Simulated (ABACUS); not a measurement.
## Run report: HfO₂, geometry relaxation (part 2 of 2)

HfO₂ (3 atoms in the cell); Kohn-Sham DFT of a periodic cell, r2SCAN, SG15 ONCV 1.2 PBE, no spin polarisation (ABACUS 3.10.1); cutoff 1319.75 eV, 6×6×6 k-mesh, fermi-dirac of 0.05 eV. The structure derives from an entry of the Crystallography Open Database.

Geometry of the input (Å; fractional positions):
```
0.0000  2.5575  2.5575
2.5575  0.0000  2.5575
2.5575  2.5575  0.0000
Hf 0.0000  0.0000  0.0000
O  0.7500  0.7500  0.7500
O  0.2500  0.2500  0.2500
```

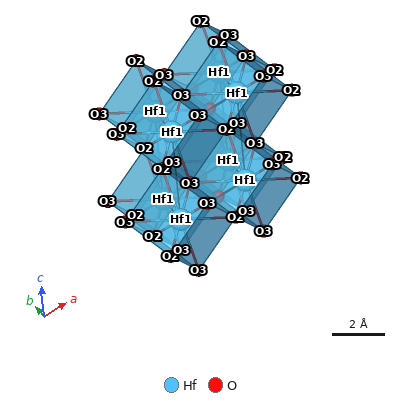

Fig. 1: The geometry at step 1 of the log (polyhedral view of the cell of the calculation, seen slightly off an axis; polyhedra are completed across the faces of the cell; atoms are numbered from 1 in the order of the input).

Log, continued:
```
----------------------------------------------------------
     Energy           Rydberg                 eV
----------------------------------------------------------
 E_KohnSham     -510.4024424738      -6944.3814907615
 E_Harris       -505.4742429938      -6877.3298969524
 E_Fermi        1.5949101296         21.6998655603
----------------------------------------------------------

 PW ALGORITHM --------------- ION=   1  ELEC=   3--------------------------------

 Density error is 0.0178239340473
                          Error Threshold = 0.00179757805888
----------------------------------------------------------
     Energy           Rydberg                 eV
----------------------------------------------------------
 E_KohnSham     -510.5930171360      -6946.9743920615
 E_Harris       -510.5347851337      -6946.1821050238
 E_Fermi        1.5340572525         20.8719196920
----------------------------------------------------------

 PW ALGORITHM --------------- ION=   1  ELEC=   4--------------------------------

 Density error is 0.00188237428713
                          Error Threshold = 4.69050895981e-05
----------------------------------------------------------
     Energy           Rydberg                 eV
----------------------------------------------------------
 E_KohnSham     -510.5983664396      -6947.0471730708
 E_Harris       -510.6721687703      -6948.0513052944
 E_Fermi        1.5415990932         20.9745316998
----------------------------------------------------------

 PW ALGORITHM --------------- ION=   1  ELEC=   5--------------------------------

 Density error is 0.00038000474253
                          Error Threshold = 4.95361654509e-06
----------------------------------------------------------
     Energy           Rydberg                 eV
----------------------------------------------------------
 E_KohnSham     -510.5984678543      -6947.0485528887
 E_Harris       -510.5697475741      -6946.6577934300
 E_Fermi        1.5398164853         20.9502780749
----------------------------------------------------------

 PW ALGORITHM --------------- ION=   1  ELEC=   6--------------------------------

 Density error is 3.41917709159e-06
                          Error Threshold = 1.00001248034e-06
----------------------------------------------------------
     Energy           Rydberg                 eV
----------------------------------------------------------
 E_KohnSham     -510.5985388070      -6947.0495182491
 E_Harris       -510.5952254027      -6947.0044370716
 E_Fermi        1.5398068603         20.9501471202
----------------------------------------------------------

 PW ALGORITHM --------------- ION=   1  ELEC=   7--------------------------------

 Density error is 9.47014951239e-07
                          Error Threshold = 8.99783445155e-09
----------------------------------------------------------
     Energy           Rydberg                 eV
----------------------------------------------------------
 E_KohnSham     -510.5985407015      -6947.0495440260
 E_Harris       -510.5970801246      -6947.0296718567
 E_Fermi        1.5400815094         20.9538839123
----------------------------------------------------------

 PW ALGORITHM --------------- ION=   1  ELEC=   8--------------------------------

 Density error is 7.14072969463e-08
                          Error Threshold = 2.49214460852e-09
----------------------------------------------------------
     Energy           Rydberg                 eV
----------------------------------------------------------
 E_KohnSham     -510.5985407641      -6947.0495448771
 E_Harris       -510.5966193704      -6947.0234029747
 E_Fermi        1.5400331473         20.9532259116
----------------------------------------------------------

 PW ALGORITHM --------------- ION=   1  ELEC=   9--------------------------------

 Density error is 9.57242721686e-09
                          Error Threshold = 1.87913939332e-10
----------------------------------------------------------
     Energy           Rydberg                 eV
----------------------------------------------------------
 E_KohnSham     -510.5985407712      -6947.0495449733
 E_KS(sigma->0) -510.5985407712      -6947.0495449733
 E_Harris       -510.5994133276      -6947.0614167123
 E_band         11.9768431742        162.9533112210
 E_one_elec     -154.5634995071      -2102.9442961169
 E_Hartree      118.8773131577       1617.4088218748
 E_xc           -51.6962597154       -703.3636974169
 E_Ewald        -423.2160947064      -5758.1503733144
 E_entropy(-TS) -0.0000000000        -0.0000000000
 E_descf        0.0000000000         0.0000000000
 E_exx          0.0000000000         0.0000000000
 E_Fermi        1.5400662986         20.9536769594
----------------------------------------------------------

 charge density convergence is achieved
 final etot is -6947.049545 eV
 EFERMI = 20.953676959 eV

 STATE ENERGY(eV) AND OCCUPATIONS    NSPIN == 1
 1/4 kpoint (Cartesian) = 0.0000 0.0000 0.0000 (3479 pws)
       1       -43.8781     0.00925926
       2       -11.8322     0.00925926
       3       -11.8322     0.00925926
       4       -11.8322     0.00925926
       5      -0.939129     0.00925926
       6        1.99367     0.00925926
       7        8.95925     0.00925926
       8        8.95925     0.00925926
       9        8.95925     0.00925926
      10        9.09588     0.00925926
      11        9.09588     0.00925926
      12        9.09588     0.00925926
      13        9.36137     0.00925926
      14        13.4544     0.00925926
      15        13.4544     0.00925926
      16        13.4544     0.00925926
      17        18.5508     0.00925926
      18        18.5508     0.00925926
      19        18.5508     0.00925926
      20        23.2197    1.92389e-22
      21        23.2197    1.92389e-22
      22        25.8351    3.68862e-45
      23        30.1296    1.84149e-82

 2/4 kpoint (Cartesian) = 0.033254 0.033254 0.033254 (3443 pws)
       1       -43.8739      0.0740741
       2       -11.9604      0.0740741
       3       -11.8457      0.0740741
       4       -11.8457      0.0740741
       5      -0.574749      0.0740741
       6        1.74187      0.0740741
       7        8.96686      0.0740741
       8        8.96686      0.0740741
       9        8.96889      0.0740741
      10        9.08190      0.0740741
      11        9.08190      0.0740741
      12        9.09621      0.0740741
      13        9.27326      0.0740741
      14        13.7369      0.0740741
      15        13.7369      0.0740741
      16        14.2448      0.0740741
      17        17.7981      0.0740741
      18        18.0595      0.0740741
      19        18.0595      0.0740741
      20        23.6922    1.21049e-25
      21        23.6922    1.21049e-25
      22        26.7199    6.08969e-52
      23        29.1124    1.00918e-72

 3/4 kpoint (Cartesian) = 0.066508 0.066508 0.066508 (3428 pws)
       1       -43.8655      0.0740741
       2       -12.2013      0.0740741
       3       -11.8725      0.0740741
       4       -11.8725      0.0740741
       5      0.0870584      0.0740741
       6        1.39603      0.0740741
       7        8.97898      0.0740741
       8        8.97898      0.0740741
       9        9.00032      0.0740741
      10        9.06270      0.0740741
      11        9.06270      0.0740741
      12        9.09684      0.0740741
      13        9.16568      0.0740741
      14        14.2977      0.0740741
      15        14.2977      0.0740741
      16        15.6971      0.0740741
      17        16.5766      0.0740741
      18        17.4224      0.0740741
      19        17.4224      0.0740741
      20        24.0513    9.20586e-29
      21        24.0513    9.20586e-29
      22        26.4698    9.06432e-50
      23        29.1332    6.64946e-73

 4/4 kpoint (Cartesian) = 0.099762 0.099762 0.099762 (3426 pws)
       1       -43.8614      0.0370370
       2       -12.3150      0.0370370
       3       -11.8858      0.0370370
       4       -11.8858      0.0370370
       5       0.290450      0.0370370
       6        1.39595      0.0370370
       7        8.98197      0.0370370
       8        8.98197      0.0370370
       9        9.02439      0.0370370
      10        9.05867      0.0370370
      11        9.05867      0.0370370
      12        9.09716      0.0370370
      13        9.13102      0.0370370
      14        14.5512      0.0370370
      15        14.5512      0.0370370
      16        16.0165      0.0370370
      17        16.3428      0.0370370
      18        17.2615      0.0370370
      19        17.2615      0.0370370
      20        23.9434    3.98352e-28
      21        23.9434    3.98352e-28
      22        26.5003    2.46358e-50
      23        28.9643    9.76373e-72

------------------------------------------------------------------------------------------
 TOTAL-FORCE (eV/Angstrom)
------------------------------------------------------------------------------------------
                       Hf1         0.0000000000         0.0000000000         0.0000000000
                        O1         0.0000000000         0.0000000000         0.0000000000
                        O2         0.0000000000         0.0000000000         0.0000000000
------------------------------------------------------------------------------------------

----------------------------------------------------------------
 TOTAL-STRESS (KBAR)
----------------------------------------------------------------
         0.6389462284         0.0000000000         0.0000000000
         0.0000000000         0.6389462284         0.0000000000
        -0.0000000000         0.0000000000         0.6389462284
----------------------------------------------------------------
 TOTAL-PRESSURE: 0.638946 KBAR

 --------------------------------------------
 !FINAL_ETOT_IS -6947.0495449733489295 eV
 --------------------------------------------
```

File opt.log:
```
                Step[ FC]          Energy          fmax
BFGSLineSearch:    0[  0]    -6946.952117       1.0570
BFGSLineSearch:    1[  2]    -6947.049357       0.0564
BFGSLineSearch:    2[  3]    -6947.049545       0.0042
```

Standard output:
```
ABACUS v3.10.1

               Atomic-orbital Based Ab-initio Computation at UStc

 dft_functional readin is: MGGA_X_R2SCAN+MGGA_C_R2SCAN
 dft_functional in pseudopot file is: PBE
 Please make sure this is what you need
 dft_functional readin is: MGGA_X_R2SCAN+MGGA_C_R2SCAN
 dft_functional in pseudopot file is: PBE
 Please make sure this is what you need

%%%%%%%%%%%%%%%%%%%%%%%%%%%%%%%%%%%%%%%%%%%%%%%%%%%%%%%%%%%%%%%%%%%%%%%%%%%%%%%%%%%%%%%%%%%%%%%%%%%%%%%%%
 Warning: the number of valence electrons in pseudopotential > 4 for Hf: [Xe] 4f14 5d2 6s2
 Pseudopotentials with additional electrons can yield (more) accurate outcomes, but may be less efficient.
 If you're confident that your chosen pseudopotential is appropriate, you can safely ignore this warning.
%%%%%%%%%%%%%%%%%%%%%%%%%%%%%%%%%%%%%%%%%%%%%%%%%%%%%%%%%%%%%%%%%%%%%%%%%%%%%%%%%%%%%%%%%%%%%%%%%%%%%%%%%

 UNIFORM GRID DIM        : 45 * 45 * 45
 UNIFORM GRID DIM(BIG)   : 45 * 45 * 45
func,idMGGA_X_R2SCAN 497
func,idMGGA_C_R2SCAN 498
 ---------------------------------------------------------
 Self-consistent calculations for electrons
 ---------------------------------------------------------
 SPIN    KPOINTS         PROCESSORS  THREADS
 1       16              4           4
 ---------------------------------------------------------
 Use plane wave basis
 ---------------------------------------------------------
 ELEMENT NATOM       XC
 Hf      1
 O       2
 ---------------------------------------------------------
 Initial plane wave basis and FFT box
 ---------------------------------------------------------
 -------------------------------------------
 SELF-CONSISTENT :
 -------------------------------------------
 START CHARGE      : atomic
 ITER       ETOT/eV          EDIFF/eV         DRHO         DKIN
 DA1     -6.93969995e+03   0.00000000e+00   1.0296e+00   6.3737e-01
 DA2     -6.94438149e+03  -4.68153622e+00   6.8308e-01   5.4925e-01
 DA3     -6.94697439e+03  -2.59290130e+00   1.7824e-02   2.5347e-02
 DA4     -6.94704717e+03  -7.27810093e-02   1.8824e-03   3.2687e-02
 DA5     -6.94704855e+03  -1.37981789e-03   3.8000e-04   7.4302e-03
 DA6     -6.94704952e+03  -9.65360379e-04   3.4192e-06   2.4682e-03
 DA7     -6.94704954e+03  -2.57769001e-05   9.4701e-07   3.0707e-04
 DA8     -6.94704954e+03  -8.51127487e-07   7.1407e-08   8.8333e-05
 DA9     -6.94704954e+03  -9.62497053e-08   9.5724e-09   5.6229e-05
----------------------------------------------------------------
 TOTAL-STRESS (KBAR)
----------------------------------------------------------------
         0.6389462284         0.0000000000         0.0000000000
         0.0000000000         0.6389462284         0.0000000000
        -0.0000000000         0.0000000000         0.6389462284
----------------------------------------------------------------
 TOTAL-PRESSURE: 0.638946 KBAR
```

Trajectory as extended XYZ (Å, eV, eV/Å), 3 frames, from step=0 to step=2:
```
3
Lattice="0.0000 2.5575 2.5575 2.5575 0.0000 2.5575 2.5575 2.5575 0.0000" Properties=species:S:1:pos:R:3:forces:R:3 step=0 energy=-6946.95212 pressure_GPa=-15.19
Hf    0.0000    0.0000    0.0000    0.0000   0.0000   0.0000
O     3.8363    3.8363    3.8363    0.0000   0.0000   0.0000
O     1.2788    1.2788    1.2788    0.0000   0.0000   0.0000
3
Lattice="0.0000 2.5087 2.5087 2.5087 0.0000 2.5087 2.5087 2.5087 0.0000" Properties=species:S:1:pos:R:3:forces:R:3 step=1 energy=-6947.04936 pressure_GPa=-0.86
Hf    0.0000    0.0000    0.0000    0.0000   0.0000   0.0000
O     3.7630    3.7630    3.7630    0.0000   0.0000   0.0000
O     1.2543    1.2543    1.2543    0.0000   0.0000   0.0000
3
Lattice="0.0000 2.5060 2.5060 2.5060 0.0000 2.5060 2.5060 2.5060 0.0000" Properties=species:S:1:pos:R:3:forces:R:3 step=2 energy=-6947.04954 pressure_GPa=0.06
Hf    0.0000    0.0000    0.0000    0.0000   0.0000   0.0000
O     3.7589    3.7589    3.7589    0.0000   0.0000   0.0000
O     1.2530    1.2530    1.2530    0.0000   0.0000   0.0000
```

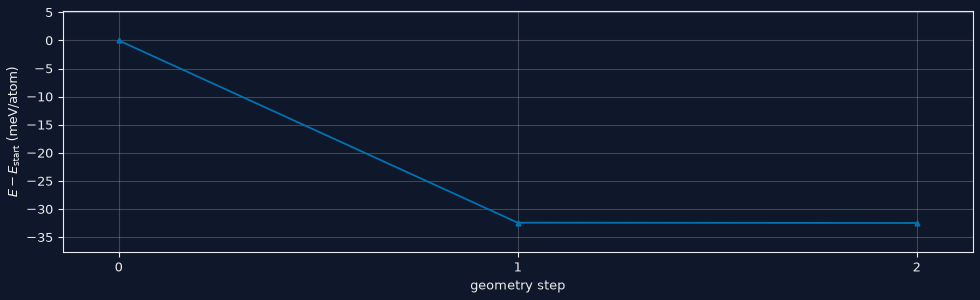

Fig. 2: Progress of the relaxation, step by step (steps are counted from 0).

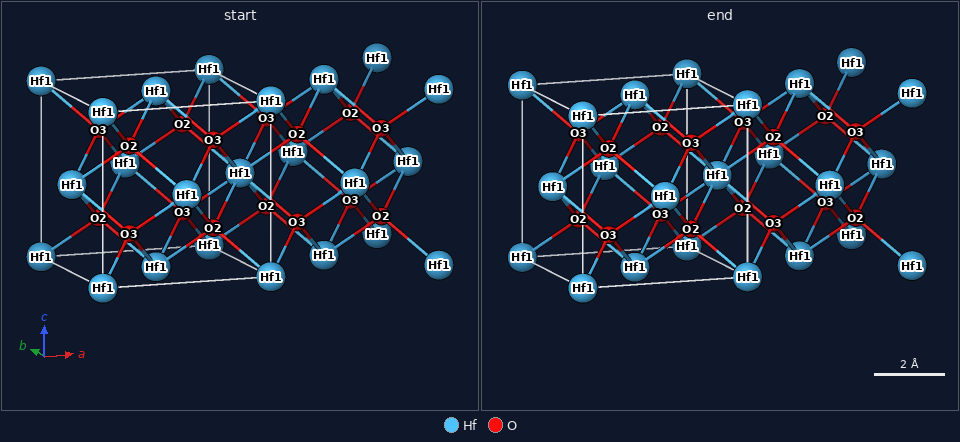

Fig. 3: Before (left) and after (right) the relaxation, at one scale (ball-and-stick view of the cell 4 times as large as that of the calculation, set on its symmetry axes, repeated 2 × 1 × 1, seen slightly off an axis). The atoms keep their places relative to the cell (all moves are under 0.005 Å). The volume changes by −5.9 %, with a = b = c 5.115 → 5.012 Å (−2.0 %). Among the contacts that change: Hf1–O2 2.215 → 2.170 Å. The space group stays Fm-3m (No. 225). The energy falls by 32.5 meV per atom in 2 geometry steps. All forces vanish by symmetry, so only the cell relaxes. The pressure goes from −15.19 to 0.06 GPa. (Atoms are counted from 1 in the order of the input.)
